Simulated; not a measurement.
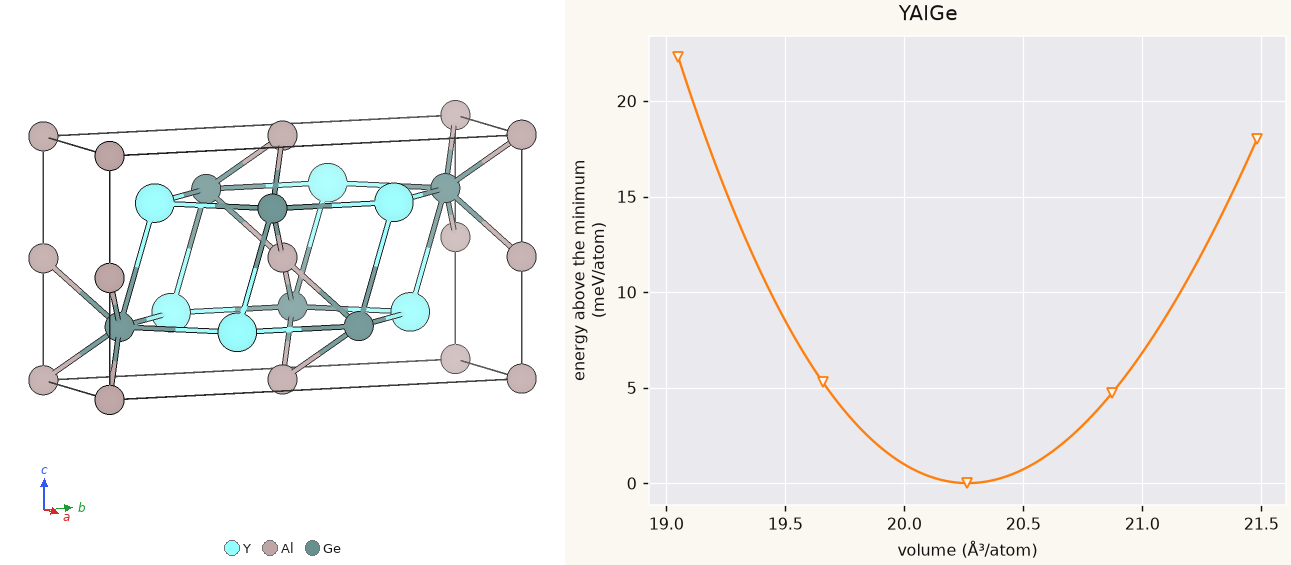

Caption: Energy above the minimum against volume for YAlGe, space group Cmcm (No. 63). The conventional cell is drawn beside the plot.

A third-order Birch–Murnaghan fit gives V0 = 20.27 Å³/atom, B0 = 87.7 GPa and B′ = 4.3. The energy above the minimum is 22.3 meV/atom at volume 19.050 Å³/atom and 18.0 meV/atom at 21.481 Å³/atom; the lowest computed point is at volume 20.265 Å³/atom (0.0 meV/atom). The solid is metallic at every point.

How it was computed, with an electronic-structure code: third-order Birch-Murnaghan fit to density functional energies at scaled volumes of the given relaxed cell, shape and atoms relaxed at each volume (as far as symmetry leaves them free); energies count from the fitted minimum; plane waves with PAW datasets, Γ-centred k mesh. Level: r2SCAN, no spin polarisation.

- wave cutoff: 500 eV
- k mesh: 10×10×6
- occupations: Gaussian
- smearing width: 0.1 eV

Cell as given: a = 5.608 Å, b = 5.608 Å, c = 5.762 Å, α = 90.00°, β = 90.00°, γ = 137.85°; 6 atoms.

Wall times with 6 atoms in the input, where recorded: r2SCAN fixed-volume relaxation (4 runs), 4.6 to 4.8 min each; r2SCAN cell relaxation, 4.7 min. They ran on one thread of Arm Neoverse V1. This isn't a like-for-like benchmark. The hosts were shared, and the program was a development build.
